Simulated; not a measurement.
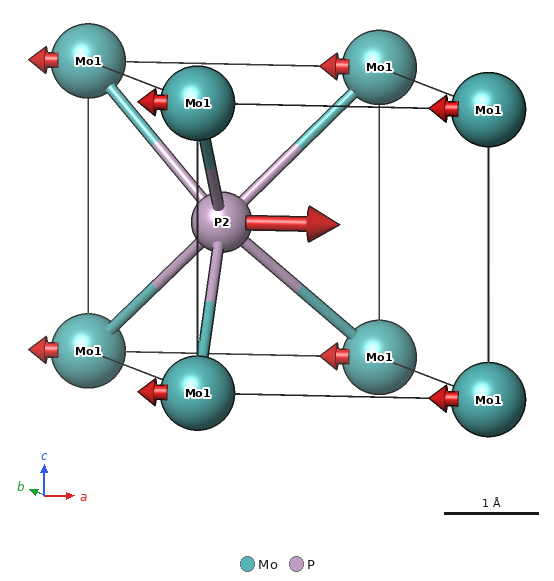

The lowest optical mode of crystalline MoP relaxed at 16 GPa, space group P-6m2 (No. 187), at the zone centre. Displacements are drawn as red arrows; their common scale and sign are arbitrary. A ball-and-stick model of the cell of the calculation, seen slightly off an axis.

The calculation used DFT PBE, scalar-relativistic, plane waves, PAW. Set-up: plane-wave cutoff 420 eV; k-point mesh 18 × 18 × 14; occupations fermi dirac; smearing width 0.15 eV; target pressure 16 GPa; no spin polarisation.

The frequencies depend somewhat on the k-mesh and the smearing.

> Is the structure stable against all modes at this point?

Yes: this softest mode has a real frequency, and so have all others here. That speaks for this wave vector alone: the rest of the zone wasn't checked in this run. This is the E′ mode (doubly degenerate; one member of the set is drawn) at 432 cm⁻¹, the lowest optical level, infrared- and Raman-active by symmetry. The P sublattice moves against the Mo sublattice, along a; the kinetic energy is shared as P 76 %, Mo 24 %. The crystal is a metal, so free carriers screen the infrared response.

The PBE phonon run behind this needed 73 s (wall time) on one thread of Intel Xeon 6975P-C (Granite Rapids), with a peak memory of 1.1 GiB. The command was `dft run input.yaml --threads 1 --pin off --max-ram 3072MiB --backend cpu --events-out ev --progress --plain --runs-dir out`. The host was shared, and the program was a development build.
